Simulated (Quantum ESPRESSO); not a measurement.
**Electronic-structure run of AlN (part 2 of 2)**

AlN (F-43m, 2 atoms in the cell); Kohn-Sham DFT of a periodic cell, PBEsol, PseudoDojo 0.4.1 SR PBEsol standard, no spin polarisation (Quantum ESPRESSO 7.5); cutoff 1142.88 eV, 10×10×10 k-mesh, fermi-dirac of 0.05 eV. The structure derives from a Materials Project entry.

Geometry of the input (Å; fractional positions):
```
0.0000  2.1840  2.1840
2.1840  0.0000  2.1840
2.1840  2.1840  0.0000
Al 0.0000  0.0000  0.0000
N  0.2500  0.2500  0.2500
```

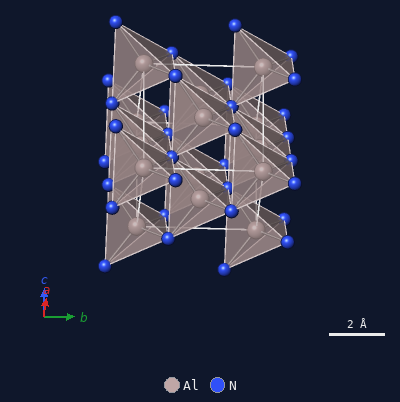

*The structure (polyhedral view of the cell 4 times as large as that of the calculation, set on its symmetry axes, seen at an oblique angle; polyhedra are completed across the faces of the cell).*

## Output, continued
```
     iteration #  8     ecut=    84.00 Ry     beta= 0.50
     Davidson diagonalization with overlap
     ethr =  3.75E-08,  avg # of iterations =  2.0

     total energy              =     -25.52673015 Ry
     estimated scf accuracy    <       0.00000024 Ry

     iteration #  9     ecut=    84.00 Ry     beta= 0.50
     Davidson diagonalization with overlap
     ethr =  2.98E-09,  avg # of iterations =  2.2

     total energy              =     -25.52673023 Ry
     estimated scf accuracy    <          6.3E-10 Ry

     iteration # 10     ecut=    84.00 Ry     beta= 0.50
     Davidson diagonalization with overlap
     ethr =  7.92E-12,  avg # of iterations =  4.1

     total energy              =     -25.52673023 Ry
     estimated scf accuracy    <          1.0E-09 Ry

     iteration # 11     ecut=    84.00 Ry     beta= 0.50
     Davidson diagonalization with overlap
     ethr =  7.92E-12,  avg # of iterations =  3.1

     total energy              =     -25.52673023 Ry
     estimated scf accuracy    <          9.1E-09 Ry

     iteration # 12     ecut=    84.00 Ry     beta= 0.50
     Davidson diagonalization with overlap
     ethr =  7.92E-12,  avg # of iterations =  2.0

     total energy              =     -25.52673023 Ry
     estimated scf accuracy    <          5.6E-10 Ry

     iteration # 13     ecut=    84.00 Ry     beta= 0.50
     Davidson diagonalization with overlap
     ethr =  6.97E-12,  avg # of iterations =  2.0

     End of self-consistent calculation

          k = 0.0000 0.0000 0.0000 (  1837 PWs)   bands (ev):

    -8.0906   6.8627   6.8627   6.8627  10.9812  19.3340  19.3340  19.3340
    24.5137

          k = 0.0707 0.0707-0.0707 (  1841 PWs)   bands (ev):

    -7.9425   6.0416   6.8104   6.8104  11.6446  18.9406  19.4655  19.4655
    23.2192

          k = 0.1414 0.1414-0.1414 (  1841 PWs)   bands (ev):

    -7.5205   4.4228   6.6801   6.6801  12.7639  18.1309  19.3901  19.3901
    22.6827

          k = 0.2121 0.2121-0.2121 (  1841 PWs)   bands (ev):

    -6.9053   2.7607   6.5309   6.5309  13.5974  17.3629  18.7275  18.7275
    23.7305

          k = 0.2828 0.2828-0.2828 (  1832 PWs)   bands (ev):

    -6.2863   1.4581   6.4186   6.4186  14.0216  16.8143  18.1290  18.1290
    24.3454

          k =-0.3536-0.3536 0.3536 (  1850 PWs)   bands (ev):

    -6.0033   0.9391   6.3775   6.3775  14.1458  16.6062  17.9099  17.9099
    24.6577

          k = 0.1414-0.0000 0.0000 (  1840 PWs)   bands (ev):

    -7.8933   6.0605   6.6538   6.6538  11.8418  18.7137  19.6104  19.6104
    21.4257

          k = 0.2121 0.0707-0.0707 (  1834 PWs)   bands (ev):

    -7.5628   4.8634   6.4462   6.5494  12.7164  18.1245  19.1572  19.7852
    20.8473

          k = 0.2828 0.1414-0.1414 (  1834 PWs)   bands (ev):

    -7.0096   3.3116   6.2720   6.3694  13.5478  17.2825  18.4447  19.4283
    21.8519

          k = 0.3536 0.2121-0.2121 (  1838 PWs)   bands (ev):

    -6.3788   1.9345   6.1245   6.1907  14.0969  16.3044  18.4798  18.7907
    23.1875

          k =-0.2828-0.4243 0.4243 (  1837 PWs)   bands (ev):

    -5.9579   1.1532   5.9106   6.2251  14.4990  15.6478  18.3399  18.6073
    24.5671

          k =-0.2121-0.3536 0.3536 (  1825 PWs)   bands (ev):

    -6.0531   1.3229   5.8018   6.3620  14.5724  15.7176  18.2673  18.6313
    25.0224

          k =-0.1414-0.2828 0.2828 (  1842 PWs)   bands (ev):

    -6.5852   2.3493   5.8419   6.5577  14.1613  16.5897  18.5585  18.6295
    23.0960

          k =-0.0707-0.2121 0.2121 (  1836 PWs)   bands (ev):

    -7.2140   3.8007   6.0463   6.7440  13.4230  17.7373  18.6402  19.3418
    21.6028

          k = 0.0000-0.1414 0.1414 (  1847 PWs)   bands (ev):

    -7.7030   5.2067   6.4154   6.8449  12.4144  18.5145  19.2675  19.6450
    21.6206

          k = 0.2828-0.0000 0.0000 (  1840 PWs)   bands (ev):

    -7.3334   4.6446   6.1529   6.1529  12.8940  17.5651  18.6477  20.3225
    20.3225

          k = 0.3536 0.0707-0.0707 (  1829 PWs)   bands (ev):

    -6.8735   3.6485   5.8678   5.9151  13.0017  17.1881  17.9727  20.4498
    21.0976

          k = 0.4243 0.1414-0.1414 (  1833 PWs)   bands (ev):

    -6.2958   2.5193   5.4204   5.8078  13.1252  16.7826  18.1894  20.0190
    22.0197

          k =-0.2121-0.4950 0.4950 (  1819 PWs)   bands (ev):

    -5.8252   1.7182   4.9360   5.8596  13.4163  16.3173  18.8711  19.4711
    22.9425

          k =-0.1414-0.4243 0.4243 (  1832 PWs)   bands (ev):

    -5.7515   1.6103   4.6216   6.0555  13.9869  15.9464  19.0200  19.1187
    24.2368

          k =-0.0707-0.3536 0.3536 (  1825 PWs)   bands (ev):

    -6.1301   2.2105   4.6399   6.3374  14.6446  15.8218  18.5457  19.0694
    23.1725

          k = 0.0000-0.2828 0.2828 (  1849 PWs)   bands (ev):

    -6.7034   3.0686   5.1484   6.6059  14.3320  16.7114  18.1620  19.2601
    21.7588

          k = 0.4243 0.0000-0.0000 (  1832 PWs)   bands (ev):

    -6.5240   3.3219   5.6060   5.6060  12.0806  16.4603  18.6378  21.2391
    21.2391

          k = 0.4950 0.0707-0.0707 (  1816 PWs)   bands (ev):

    -6.0513   2.6788   5.1364   5.4404  11.6615  16.2918  19.0067  21.3229
    21.8215

          k =-0.1414-0.5657 0.5657 (  1823 PWs)   bands (ev):

    -5.6293   2.2478   4.2750   5.4602  11.8933  16.6606  19.2311  20.8871
    22.1317

          k =-0.0707-0.4950 0.4950 (  1825 PWs)   bands (ev):

    -5.4791   2.2614   3.4973   5.6604  12.5569  16.8932  19.4061  20.3060
    22.4785

          k =-0.0000-0.4243 0.4243 (  1820 PWs)   bands (ev):

    -5.6917   2.3229   3.5791   5.9884  13.5582  16.5674  18.9279  19.7006
    23.9372

          k = 0.5657-0.0000 0.0000 (  1808 PWs)   bands (ev):

    -5.7201   2.3177   5.2082   5.2082  10.6363  15.6474  20.0076  22.0765
    22.0765

          k =-0.0707-0.6364 0.6364 (  1812 PWs)   bands (ev):

    -5.4390   2.1029   4.6512   5.1696  10.6266  15.7907  20.2980  22.0213
    22.1855

          k = 0.0000-0.5657 0.5657 (  1816 PWs)   bands (ev):

    -5.3477   2.3449   3.6201   5.3332  11.4008  16.5416  20.0975  21.3656
    21.8709

          k =-0.7071 0.0000 0.0000 (  1772 PWs)   bands (ev):

    -5.3570   1.9123   5.0649   5.0649  10.0511  15.3688  20.6864  22.4375
    22.4375

          k = 0.2828 0.1414 0.0000 (  1832 PWs)   bands (ev):

    -7.1658   4.0046   5.8494   6.4969  13.3576  17.7001  18.0930  19.9917
    20.9118

          k = 0.3536 0.2121-0.0707 (  1838 PWs)   bands (ev):

    -6.5949   2.8556   5.3789   6.3129  13.9034  16.7539  18.0545  19.5619
    21.9172

          k =-0.2828-0.4243 0.5657 (  1820 PWs)   bands (ev):

    -6.0337   1.8297   5.1553   6.0807  14.2087  15.8992  18.6199  19.1286
    23.2955

          k =-0.2121-0.3536 0.4950 (  1824 PWs)   bands (ev):

    -5.7833   1.4058   5.0979   5.9746  14.3354  15.5457  18.8668  19.0302
    24.3523

          k = 0.4243 0.1414-0.0000 (  1824 PWs)   bands (ev):

    -6.4008   3.0035   5.2383   5.7688  12.7285  16.9751  17.9374  20.6647
    21.6096

          k =-0.2121-0.4950 0.6364 (  1823 PWs)   bands (ev):

    -5.8903   2.3604   4.6482   5.5014  12.7990  16.9670  18.1690  20.3567
    22.4354

          k =-0.1414-0.4243 0.5657 (  1820 PWs)   bands (ev):

    -5.5764   2.0066   4.1481   5.4561  13.1242  16.7005  18.8608  19.9451
    23.1155

          k =-0.0707-0.3536 0.4950 (  1830 PWs)   bands (ev):

    -5.6591   2.1228   3.9744   5.6785  13.6033  16.4938  18.7360  19.7548
    23.6753

          k = 0.0000-0.2828 0.4243 (  1832 PWs)   bands (ev):

    -6.0785   2.4814   4.4141   6.0322  13.9977  16.4889  18.0865  19.7078
    22.6382

          k =-0.1414-0.5657 0.7071 (  1825 PWs)   bands (ev):

    -5.6611   2.3569   4.7974   5.0201  11.4269  16.3007  19.3668  21.2580
    22.3954

          k =-0.0707-0.4950 0.6364 (  1821 PWs)   bands (ev):

    -5.4002   2.3899   3.8714   4.9564  11.9077  16.8685  19.4095  20.5224
    22.7904

          k = 0.0000-0.4243 0.5657 (  1821 PWs)   bands (ev):

    -5.4038   2.7474   3.0575   5.2350  12.6968  17.1369  19.2738  19.9250
    23.0877

          k =-0.7071 0.1414 0.0000 (  1804 PWs)   bands (ev):

    -5.3368   2.1322   4.6406   4.6816  10.9166  16.0645  20.3537  21.1828
    22.7440

          k =-0.1414-0.4243 0.7071 (  1824 PWs)   bands (ev):

    -5.5256   2.4651   3.8971   4.9486  12.8826  17.4934  18.0431  20.1828
    23.3139

          k =-0.0707-0.3536 0.6364 (  1820 PWs)   bands (ev):

    -5.3757   2.6527   3.4882   4.6770  12.9584  17.4885  18.6944  19.6212
    23.7409

          k =-0.7071 0.2828 0.0000 (  1816 PWs)   bands (ev):

    -5.3035   2.7490   3.7253   4.1896  12.4808  17.6147  19.1260  19.3985
    23.6195

     the Fermi energy is     8.4659 ev

!    total energy              =     -25.52673023 Ry
     estimated scf accuracy    <          5.9E-11 Ry
     smearing contrib. (-TS)   =      -0.00000000 Ry
     internal energy E=F+TS    =     -25.52673023 Ry

     The total energy is F=E-TS. E is the sum of the following terms:
     one-electron contribution =      -0.88097791 Ry
     hartree contribution      =       5.56566956 Ry
     xc contribution           =      -8.41146266 Ry
     ewald contribution        =     -21.79995921 Ry

     convergence has been achieved in  13 iterations

     Forces acting on atoms (cartesian axes, Ry/au):

     atom    1 type  1   force =    -0.00000000    0.00000000    0.00000000
     atom    2 type  2   force =     0.00000000   -0.00000000    0.00000000

     Total force =     0.000000     Total SCF correction =     0.000000

     Computing stress (Cartesian axis) and pressure

          total   stress  (Ry/bohr**3)                   (kbar)     P=       12.11
   0.00008235  -0.00000000  -0.00000000           12.11       -0.00       -0.00
  -0.00000000   0.00008235  -0.00000000           -0.00       12.11       -0.00
  -0.00000000  -0.00000000   0.00008235           -0.00       -0.00       12.11

=------------------------------------------------------------------------------=
   JOB DONE.
=------------------------------------------------------------------------------=
```

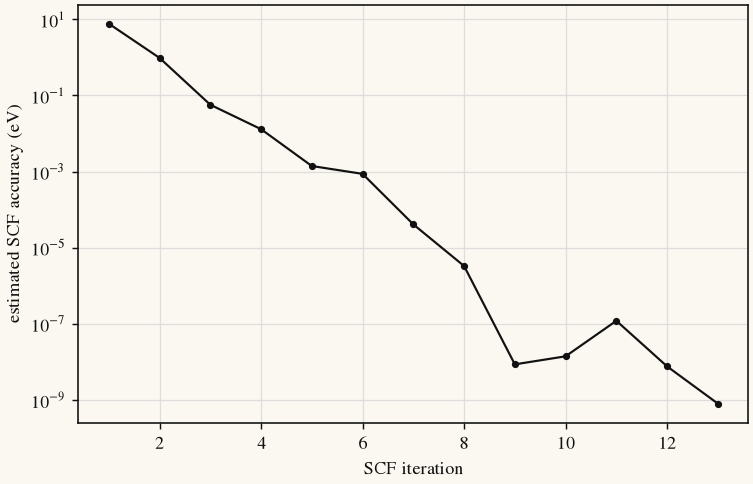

*Convergence of the self-consistent field: estimated SCF accuracy against the iteration.*

The field takes 13 iterations in all.

## Key numbers

- outcome: converged
- space group (tolerance 0.01 Å): F-43m (216)
- electrons treated: 8
- free energy: −347.3089 eV
- Fermi energy of the self-consistent step: 8.466 eV
- gap on the k-point mesh: 3.19 eV
- gap on the band path: 3.19 eV
- pressure: 1.21 GPa
- largest force (length of the vector): under 0.001 eV/Å
- hardware: 1 thread of Arm Neoverse V2, 24 GiB of memory available, shared host
- wall time: 22 s
- peak memory: 0.09 GiB
